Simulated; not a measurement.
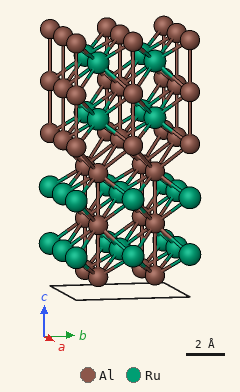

A slab of composition Al$_{3}$Ru$_{2}$ (cut from the I4/mmm phase), before the relaxation. Style: ball-and-stick. Shown: the 2 × 2 repeat of the cell, outlined in the plane, without the vacuum, slightly off an axis.

Case: (0 0 1) slab, atoms relaxed. The slab is the (0 0 1) face of Al3Ru2.

All numbers below come from an electronic-structure code, DFT PBEsol, scalar-relativistic, plane waves, PAW.

Input
```yaml
crystal:
  lattice:
    - [3.0733627982, 0.0, 0.0]
    - [0.0, 3.0733627982, 0.0]
    - [0.0, 0.0, 27.6481591142]
  atoms:
    - { symbol: Al, position: [0.5, 0.5, 0.2712658] }
    - { symbol: Ru, position: [0.0, 0.0, 0.3166704545] }
    - { symbol: Al, position: [0.5, 0.5, 0.3711336926] }
    - { symbol: Ru, position: [0.0, 0.0, 0.4255969308] }
    - { symbol: Al, position: [0.5, 0.5, 0.4710015853] }
    - { symbol: Al, position: [0.0, 0.0, 0.5289984147] }
    - { symbol: Ru, position: [0.5, 0.5, 0.5744030692] }
    - { symbol: Al, position: [0.0, 0.0, 0.6288663074] }
    - { symbol: Ru, position: [0.5, 0.5, 0.6833295455] }
    - { symbol: Al, position: [0.0, 0.0, 0.7287342] }
basis:
  ecutwfc: 420
kpoints:
  mp_grid: { grid: [11, 11, 1] }
hamiltonian:
  xc: pbesol
scf:
  occupations: { method: gaussian, width: 0.1 }
output:
  forces: true
  eigenvalues: true
  write_density: true
  write_potential: true
  elf: true
  volumetric_format: npy
relax:
  adjacent_minimum: "off"
  f_tol: 0.02
  max_steps: 60
efield:
  axis: 3
  dipole_correction: true
  ramp_width: 0.04
```

Command:
```bash
dft run input.yaml --threads 1 --pin off --max-ram 2560MiB --backend cpu --events-out ev --progress --plain --runs-dir out
```

### What does the optimiser find from here?

The largest moves relative to the layer's centre, 0.070 Å, are those of Al1 and Al10. Al10 goes along the normal (−c). Largest moves by element: Al 0.070 Å, Ru 0.009 Å. The cell doesn't change. Some distances before and after: Al1–Al3 2.761 → 2.723 Å, Al1–Ru2 2.510 → 2.472 Å, Al8–Ru9 2.644 → 2.667 Å, Al5–Al6 2.701 → 2.681 Å. Among the angles between lasting bonds that change: Ru2–Al1–Ru2 120.0° → 123.1°. The energy falls by 51.1 meV per cell of the calculation in 3 geometry steps. Largest force component: 0.6 eV/Å at the start, 0.0047 eV/Å at the end.

After the run, drawn alike:

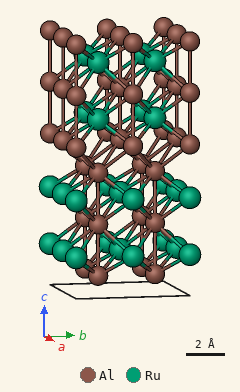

Timing: the PBEsol relaxation behind this (10 atoms in its input) took 69 s on one thread of Intel Xeon 6975P-C (Granite Rapids), with a peak memory of 0.6 GiB. The host was shared, so the time is rough. The program was a development build.
